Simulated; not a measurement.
A periodic structure is given below.

```
CELL_PARAMETERS angstrom
2.51949 0.00000 0.00000
-1.25975 2.18194 0.00000
0.00000 0.00000 31.10046
ATOMIC_POSITIONS crystal
C 0.33333 0.66667 0.69149
C 0.00000 0.00000 0.97517
C 0.33333 0.66667 0.77535
C 0.00000 0.00000 0.89132
C 0.33333 0.66667 0.82503
C 0.00000 0.00000 0.84163
C 0.66667 0.33333 0.70819
C 0.66667 0.33333 0.95847
C 0.66667 0.33333 0.75865
C 0.66667 0.33333 0.90801
C 0.00000 0.00000 0.02483
C 0.66667 0.33333 0.30851
C 0.00000 0.00000 0.10868
C 0.66667 0.33333 0.22465
C 0.00000 0.00000 0.15837
C 0.66667 0.33333 0.17497
C 0.33333 0.66667 0.04153
C 0.33333 0.66667 0.29181
C 0.33333 0.66667 0.09199
C 0.33333 0.66667 0.24135
C 0.66667 0.33333 0.35816
C 0.33333 0.66667 0.64184
C 0.66667 0.33333 0.44202
C 0.33333 0.66667 0.55798
C 0.66667 0.33333 0.49170
C 0.33333 0.66667 0.50830
C 0.00000 0.00000 0.37486
C 0.00000 0.00000 0.62514
C 0.00000 0.00000 0.42532
C 0.00000 0.00000 0.57468
```

Question: What does this file describe?

Answer: The element is carbon. The structure has R-3m (No. 166) symmetry and a rhombohedral (trigonal R) lattice. The cell holds 30 atoms. Each C atom is coordinated by four C in a tetrahedral arrangement at 1.54 to 1.57 Å. The bonds build a three-dimensional framework.

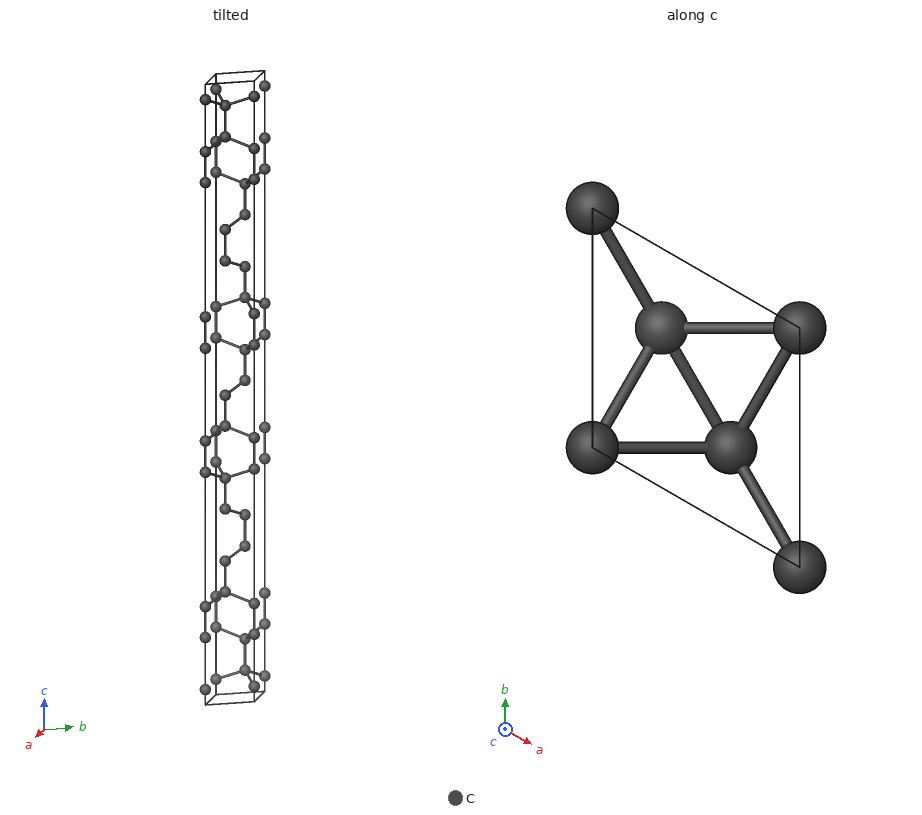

A ball-and-stick picture of a crystal structure, seen slightly off an axis and along the c axis. The parallelepiped is the conventional unit cell. Colours: carbon dark grey.

Origin of the cell: an entry, possibly a prediction, of the Crystallography Open Database. The final geometry of a relaxation with DFT PBE, scalar-relativistic, plane waves, PAW is shown.

Timing: a run of the PBE cell relaxation behind this (10 atoms in its input) needed 93 s (wall time) on 2 threads of Arm Neoverse V1, with a peak memory of 0.51 GiB. Command: `dft run input.yaml --threads 2 --pin off --max-ram 5120MiB --backend cpu --events-out ev --progress --plain --runs-dir out`. The host was shared, so the time is rough. The program was a development build.
